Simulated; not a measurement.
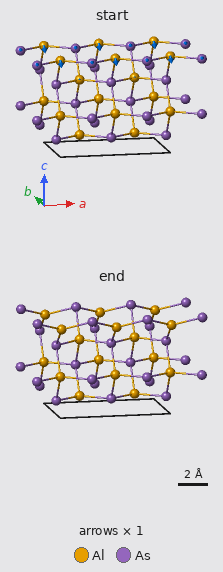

The structure of a slab of composition AlAs (cut from the F-43m phase) before (top) and after (bottom) a constrained relaxation, at one scale. The blue arrows give the displacements, at their true length.

The picture is a ball-and-stick view of the 2 × 1 repeat of the cell, outlined in the plane, without the vacuum, seen slightly off an axis.

Case: clean slab, lower half held. The slab is the (1 1 0) face of AlAs. 4 atoms are held fixed.

Level of theory: DFT PBEsol, scalar-relativistic, plane waves, PAW. (plane-wave cutoff 420 eV; k-point mesh 7 × 5 × 1; occupations gaussian; smearing width 0.05 eV; no spin polarisation; dipole correction; atoms relaxed in a fixed cell; force threshold 0.03 eV/Å; at most 70 steps)

Question: Summarise the run.

Answer: Over 4 geometry steps the energy falls by 0.631 eV per cell of the calculation. The largest force component left free by the constraints goes from 1.3 to 0.018 eV/Å. The largest move is that of an Al atom, 0.64 Å at 41° to the normal (−c side). By element the largest moves are Al 0.64 Å, As 0.27 Å. The cell stays as it was. Some distances before and after: Al–As 2.457 → 2.524 Å, Al–As 2.457 → 2.405 Å, Al–As 2.457 → 2.479 Å, Al–As 2.457 → 2.451 Å. Among the angles between lasting bonds that change: Al–As–Al 109.5° → 89.7°, Al–As–Al 109.5° → 93.3°, As–Al–As 109.5° → 123.7°. The run took 34 s on 2 threads of Intel(R) Xeon(R) 6975P-C (Granite Rapids) (shared host), peak memory 0.8 GiB.
